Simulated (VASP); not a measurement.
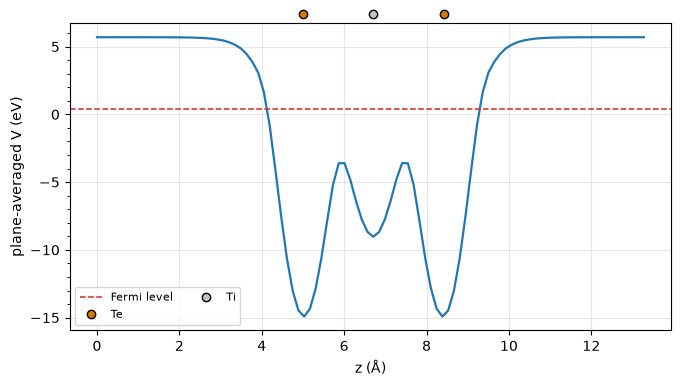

TiTe2 (slab). Plane average of the electrostatic potential (local pseudopotential plus Hartree) felt by an electron across the slab. Circles mark the heights of the atoms.

Computed with VASP 6.6.1, Kohn-Sham DFT of a periodic cell, LDA, VASP PAW LDA potentials, recommended.

In a PAW calculation such maps are meaningful between the atoms, not at the nuclei.

### How far above the Fermi level of the calculation is the vacuum level?

5.3 eV.

### What are the slab's thickness and the vacuum gap?

The outermost nuclei are 3.4 Å apart, in 3 atomic planes; the empty part of the cell is 10.0 Å wide.

The VASP run behind this needed 6 s of wall time on 2 MPI ranks of Intel Xeon Platinum 8488C (Sapphire Rapids). The command was `mpirun -np 2 vasp_std > vasp.out`. The host was shared, so the time is rough.
